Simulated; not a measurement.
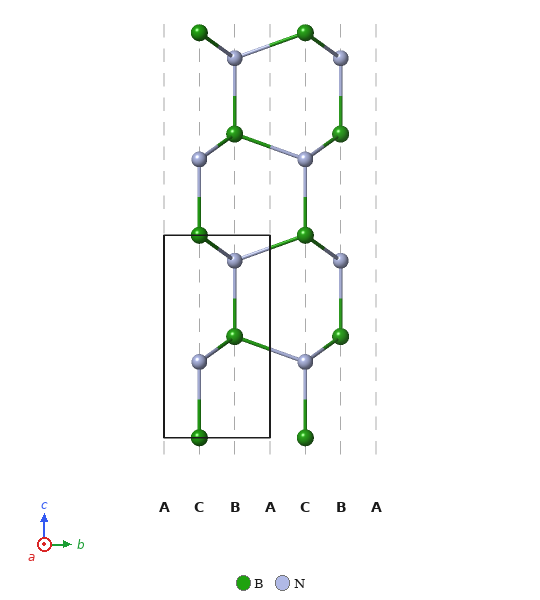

The picture looks along a close-packed row of the hexagonal mesh; c points upwards. The dashed lines mark the three columns A (0, 0), B (1/3, 2/3) and C (2/3, 1/3). The sequence starts with the first layer at or above the cell's origin.

BN: the end point of a relaxation with DFT, LDA, plane waves, PAW.

Read off the stacking sequence over one period.

B(C) – N(C) – B(B) – N(B) (four layers in 4.18 Å).

How are the N layers alone stacked?

N layers alone: CB, the hexagonal close-packed type.

Which positions between or in the N layers do the other atoms fill?

B: two tetrahedral sites in each hexagonal cell.

What short polytype symbol fits?

Polytype symbol 2H, the symbol of a tetrahedral polytype (number of double layers in the repeat and lattice).

Heights of the layers:

```
layer  atoms (column)  height (Å)  to next (Å)
    1            B(C)        0.00         1.56
    2            N(C)        1.56         0.52
    3            B(B)        2.09         1.56
    4            N(B)        3.65         0.52
```

Cost: the LDA relaxation behind this (4 atoms in its input) took 4.1 s on 2 threads (processor not recorded). Launch command: `dft run input.yaml --threads 2 --pin off --max-ram 2211MiB --backend cpu --events-out ev --progress --plain --runs-dir out`. The program was a development build.
